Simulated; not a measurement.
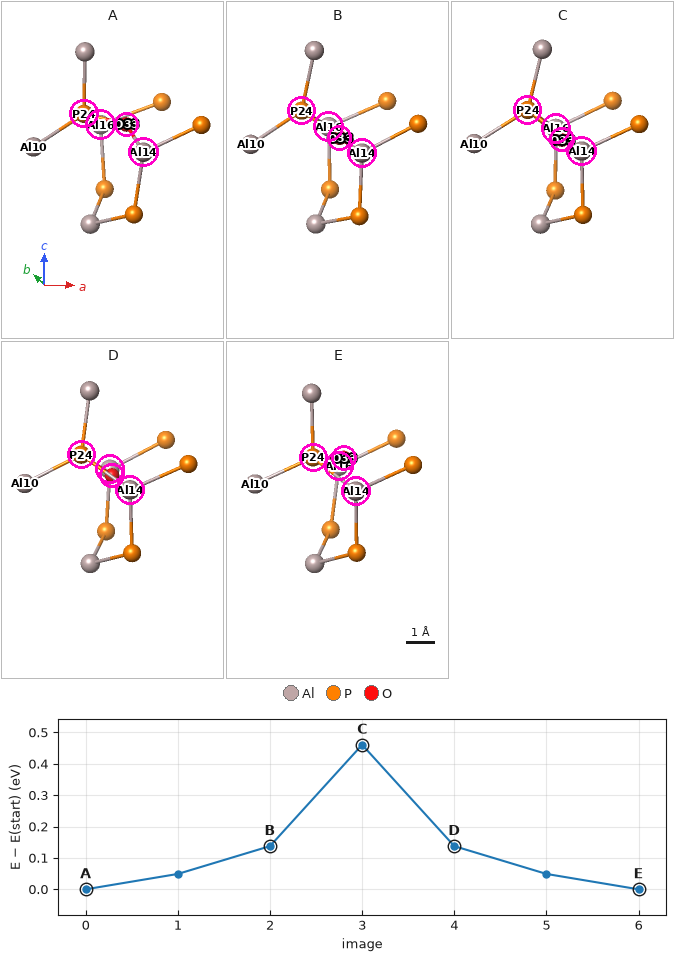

A search for the minimum-energy path of a defect cell of composition Al16P16O (33 atoms in the cell) by the nudged elastic band. Images are numbered from 0 (start) to 6 (end). Frames A to E are images 0, 2, 3, 4, 6. A ball-and-stick model of the atoms within 3.5 Å of the middle of the path, seen slightly off an axis. The atoms that move most are ringed. Bonds to atoms that aren't drawn are left out.

These are results of DFT PBEsol, scalar-relativistic, plane waves, PAW, not measurements. Run with plane-wave cutoff 420 eV; k-point mesh 2 × 2 × 2; Gaussian smearing 0.02 eV; 5 movable images; climbing image.

Describe the mechanism and the energy profile.

The two ends have the same energy, and the highest point, image 3, lies 0.46 eV above the start. The O atom travels furthest, 1.06 Å from end to end, along +b, on a path that bends up to 0.78 Å away from the straight line. It doesn't move alone: P (0.57 Å) moves with it. The band is converged.

Limits of the set-up: the periodic images lie only 7.7 Å apart, so the values are limited by the cell's size.

Timing: a run of the PBEsol path search behind this (33 atoms in its input) took 5.3 min (wall time) on 4 threads of Intel Xeon Platinum 8488C (Sapphire Rapids), with a peak memory of 3.1 GiB. The host was shared with other jobs. The program was a development build.
